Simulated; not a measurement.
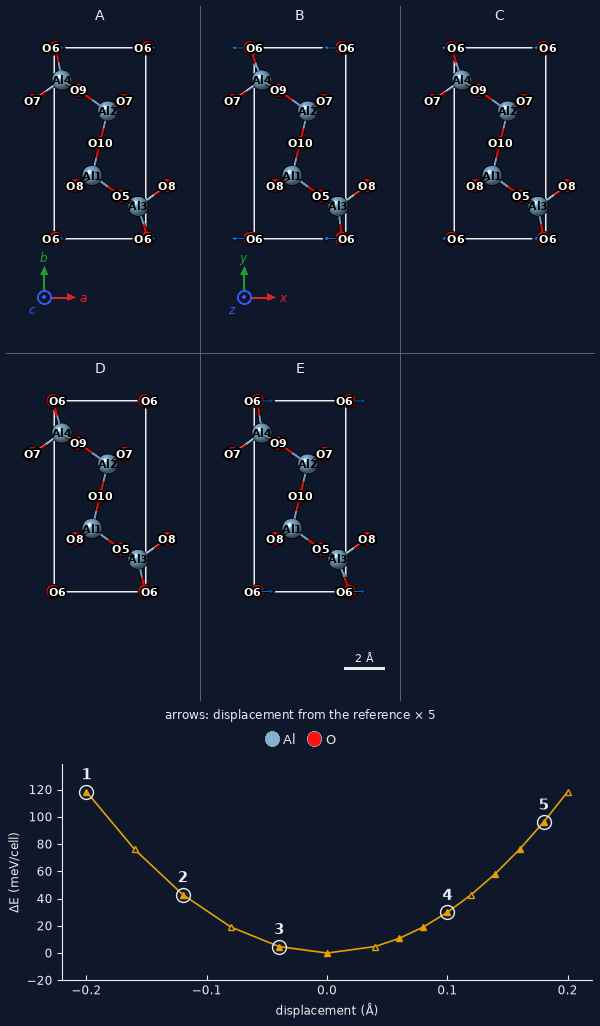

Energy scan for a crystal of Al₂O₃ (Pnnm), in which O6 (one in each cell of 10 atoms) is moved along Cartesian [1 0 0], all else fixed. The frames are shuffled; the numbered points of the plot belong to them. Hollow markers are points alike by symmetry, not computed again. The picture is a ball-and-stick view of the cell of the calculation, seen along the c axis. Blue arrows: displacements from the reference.

All numbers below come from an electronic-structure code, DFT r2SCAN, scalar-relativistic, plane waves, PAW. (plane-wave cutoff 500 eV; k-point mesh 6 × 4 × 8; occupations gaussian; smearing width 0.05 eV; no spin polarisation). Energies (free energies at the smearing named) are counted from the relaxed crystal.

Question: Which frame belongs to which numbered point?

Answer: Point 1 is frame B (the displacement −0.20 Å, 118.5 meV/cell); 2 is frame C (the displacement −0.12 Å, 43.0 meV/cell); 3 is frame D (the displacement −0.04 Å, 4.8 meV/cell); 4 is frame A (the displacement 0.10 Å, 29.9 meV/cell); 5 is frame E (the displacement 0.18 Å, 96.2 meV/cell). Of the computed points the lowest is at the displacement 0.00 Å, 0.0 meV/cell. At the ends of the scan the energy is 118.5 meV/cell (−0.20 Å) and 118.5 meV/cell (0.20 Å). A fit over the points gives a curvature at zero of about 6 eV/Å². The well is symmetric. At the highest point the shortest interatomic distance is 1.64 Å, against 1.67 Å in the reference. The distortion takes the space group from Pnnm to Pm.

Run times: 10 of the runs behind this (r2SCAN single point; inputs of 10 atoms) took 21 to 45 s of wall time each (median 33 s), on 2 threads of Arm Neoverse V2 or Intel Xeon Platinum 8259CL (Skylake/Cascade Lake). Launch command: `dft run input.yaml --threads 2 --pin off --max-ram 5120MiB --backend cpu --events-out ev --progress --plain --runs-dir out`. The hosts were shared with other jobs. The program was a development build.
